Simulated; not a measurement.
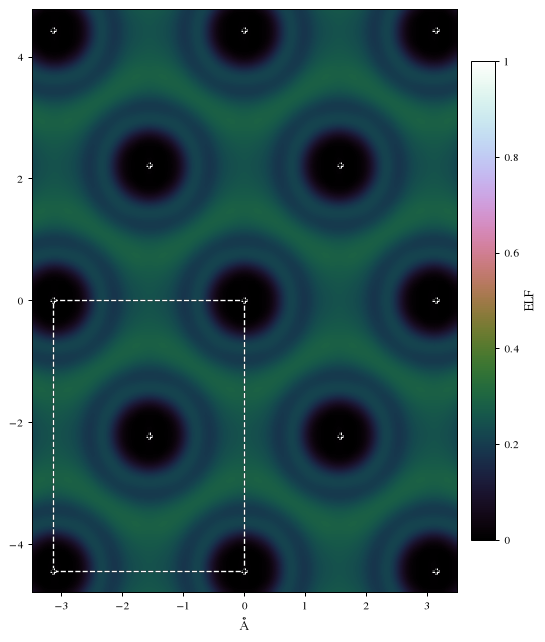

The electron localisation function on a plane through atoms (crosses mark nuclei in the plane).

The calculation used Kohn-Sham DFT of a periodic cell, LDA, JTH PAW LDA.

Candidates:
A. Zn, a = 3.14 Å, b = 3.14 Å, c = 3.14 Å, α = 90.00°, β = 90.00°, γ = 90.00°. Space group Im-3m; a cell that goes back to a database of computed crystals (as listed there, or changed since), not necessarily the ambient phase; computed pressure about −8 GPa in this cell.
B. Pb, a = 5.02 Å, b = 5.02 Å, c = 5.02 Å, α = 90.00°, β = 90.00°, γ = 90.00°. Space group Fm-3m; computed pressure about −4 GPa in this cell.

### Which system is this?

Candidate A: Zn on the (101) plane of the conventional cell, which holds Zn. Zn–Zn (2.72 Å): the ELF is about 0.30 at the midpoint; no localised pair shows between them.

Cost: of two timed runs behind this, the shorter took 3.8 s of wall time and the longer 4 s, on 2 threads of Arm Neoverse V1 or Arm Neoverse V2. Among them: LDA single point, 3.8 s. The hosts were shared, so the times are rough. The program was a development build.
